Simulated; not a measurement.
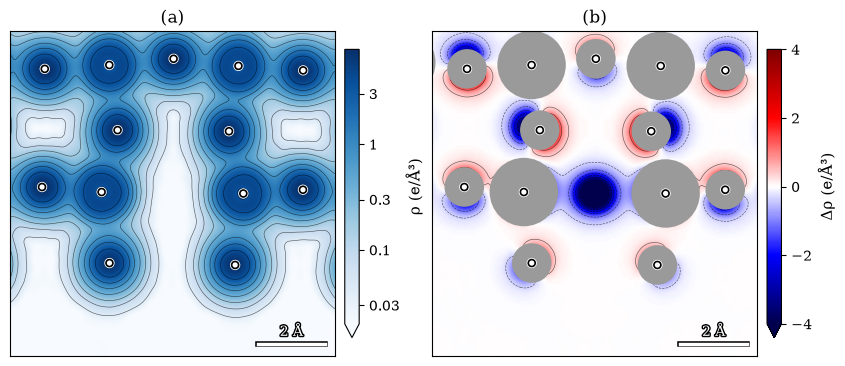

A point defect in Ta2O5, in a 56-site supercell (relaxed): (a) valence pseudo-density and (b) its difference from the perfect crystal, on a plane through the defect site (centre) and two of its neighbours; periodic copies of the defect may show near the edges. Circles mark nuclei; grey discs cover the cores in (b).

Host space group P2/m; k mesh 2×1×1, Gaussian smearing of 0.05 eV; spin-polarised. The host cell comes from a database of computed structures, not from a measurement. Periodic copies of the defect are only 7.9 Å apart, so its states may overlap. The defect started at one place with small seeded moments; other sites and spin states weren't tried.

All numbers below come from an electronic-structure code, DFT PBE, scalar-relativistic, plane waves, PAW.

Q: Which defect is it: interstitial H, a tantalum vacancy or an oxygen vacancy?

A: An oxygen vacancy: the site holds no atom, and the density that its bonds or shells gave is missing. Counted by group (filled d shells left out), the cell holds 6 valence electrons fewer than the perfect one, and no moment.

Run times: 3 timed runs behind this (inputs of 55 to 56 atoms) took 5.8 s to 3.1 min of wall time each, on 8 threads of Arm Neoverse V1. Launch command: `dft run input.yaml --threads 8 --pin off --max-ram 16384MiB --backend cpu --events-out ev --progress --plain --runs-dir out`. The machines were shared with other jobs. The program was a development build.
